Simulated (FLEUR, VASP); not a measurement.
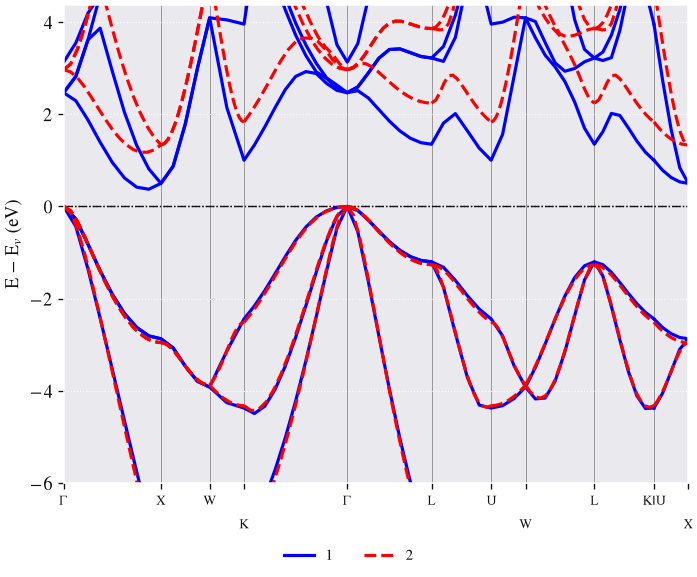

Band structures of diamond-type Si, space group Fd-3m (No. 227), 2 atoms in the primitive cell (cubic a = 5.444 Å), by two methods on the same cell. Each is counted from its own valence-band top.

> Which curve is which? The methods: LAK (VASP), LDA exchange alone (X-alpha) (FLEUR).

1 is LDA exchange alone (X-alpha) (FLEUR); 2 is LAK (VASP). LDA exchange alone (X-alpha) (FLEUR) gives a gap of 0.37 eV along the path and LAK (VASP) gives a gap of 1.17 eV along the path.

Settings. LDA exchange alone (X-alpha) (FLEUR): LDA exchange alone (X-alpha), all-electron, no spin polarisation, no spin-orbit coupling, 8×8×8 k mesh, Fermi-Dirac smearing of 0.05 eV (FLEUR MaX-R8.1 (later development tree)). LAK (VASP): VASP PAW PBE potentials, release 64 (Si), no spin polarisation, no spin-orbit coupling, 8×8×8 k mesh, 520 eV cutoff, Fermi-Dirac smearing of 0.05 eV (VASP).

The two runs differ in program as well. LDA, GGA and most meta-GGA functionals understate gaps. LAK (VASP): the PAW data sets were made with another functional.

Wall times: Xalpha band structure in FLEUR, 13 s on one thread of Arm Neoverse V1. Each time covers all that its run computed. The hosts were shared with other jobs.
